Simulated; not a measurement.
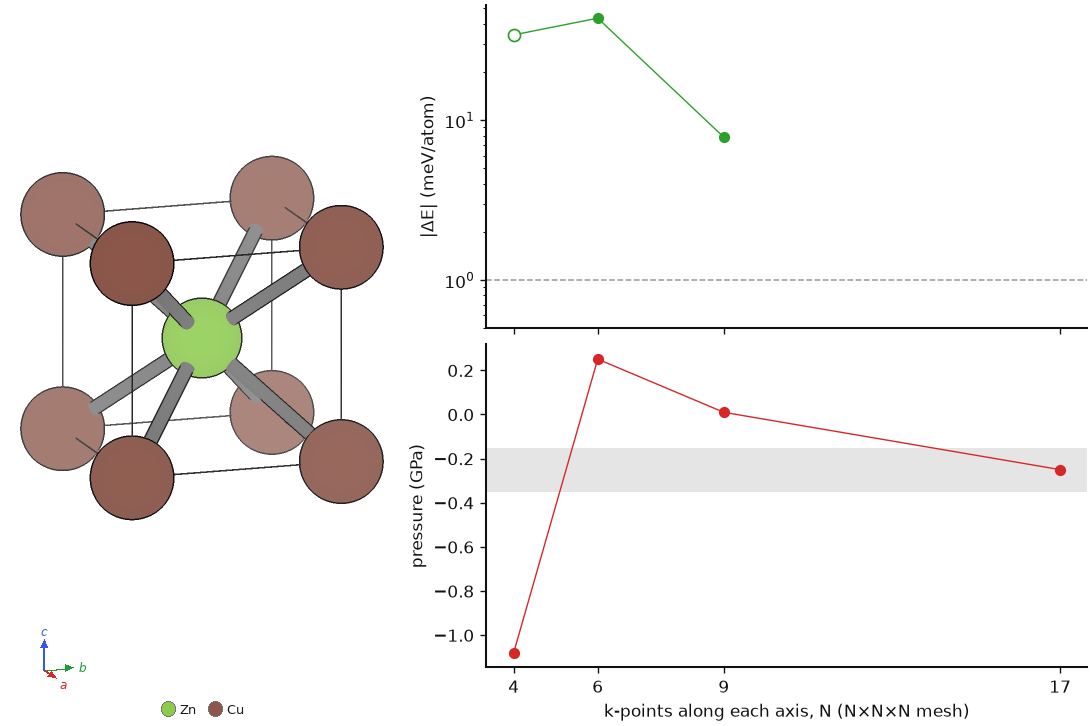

Beside the plot: the structure.

Convergence test: the k-point mesh is varied and all else is held.
The run: ZnCu (Pm-3m, 2 atoms in the cell), by the program, DFT, r2SCAN, PAW with the program's default frozen-core files, scalar-relativistic; cutoff 500 eV, Fermi–Dirac smearing of 0.05 eV.
ΔE is the free energy less its value at the densest setting, 17×17×17.
Dashed lines or grey bands mark the tolerance: 1 meV/atom and 0.1 GPa.
On logarithmic panels, open markers lie below the reference value and filled ones above.

From which setting is the free energy converged to 1 meV/atom?

Answer. The free energy at the last setting but one, 9×9×9, is still more than 1 meV/atom from the densest setting's value, so the scan doesn't show it converged. It is off by 34 meV/atom at 4×4×4, 43 meV/atom at 6×6×6 and 7.8 meV/atom at 9×9×9.

How does the pressure behave (tolerance 0.1 GPa)?

Answer. The pressure at the last setting but one, 9×9×9, is still more than 0.1 GPa from the densest setting's value, so the scan doesn't show it converged. It is −1.08 GPa at 4×4×4, 0.25 GPa at 6×6×6, 0.01 GPa at 9×9×9 and −0.25 GPa at 17×17×17.

Time and hardware: 4 timed runs behind this (inputs of 2 atoms) took 7.5 to 22 s of wall time each, on one thread of AMD EPYC 7R43 (Zen 3). Launch command: `dft run input.yaml --threads 1 --pin off --max-ram 2048MiB --backend cpu --events-out ev --progress --plain --runs-dir out`. The hosts were shared with other jobs. The program was a development build.
